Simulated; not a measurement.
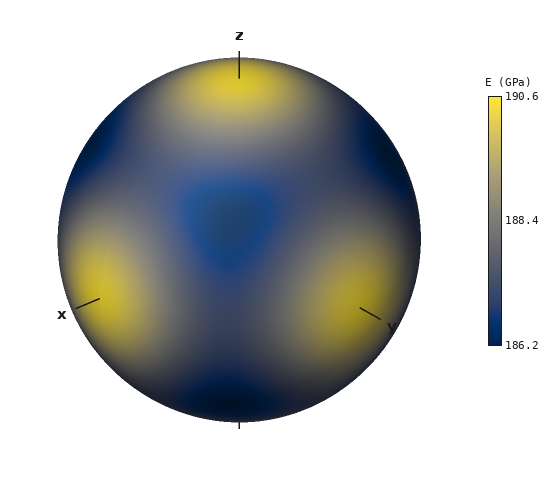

How it was computed, with an electronic-structure code: all-electron LAPW DFT, no spin polarisation; elastic constants in Voigt order on the axes of the given cell. Level: PBE.

- k mesh: 7×7×7
- occupations: Fermi–Dirac
- smearing width: 0.05 eV
- potentials: all electron LAPW, scalar relativistic
- wave cutoff: 260.9 eV
- density cutoff: 1043 eV
- program settings: basis error eV/atom 0.001

The given structure:
```xyz
2
Lattice="0.0000 2.4036 2.4036 2.4036 0.0000 2.4036 2.4036 2.4036 0.0000" Properties=species:S:1:pos:R:3 pbc="T T T"
Ca    0.0000    0.0000    0.0000
O     2.4036    2.4036    2.4036
```

**Figure.** Young's modulus as a surface whose radius and colour give its value in each direction for CaO, space group Fm-3m (No. 225).

Over all directions E runs from 186 to 191 GPa, a ratio of 1.02, so the solid is nearly isotropic. E is 191 GPa along x, y and z alike, and 186 GPa along the body diagonal x + y + z. The Hill averages are K = 112 GPa and G = 77 GPa; K/G = 1.46.

Timing: the PBE elastic-constant run behind this (2 atoms in its input) needed 25 s (wall time) on one thread of Arm Neoverse V1, with a peak memory of 0.31 GiB. The host was shared with other jobs. The program was a development build.
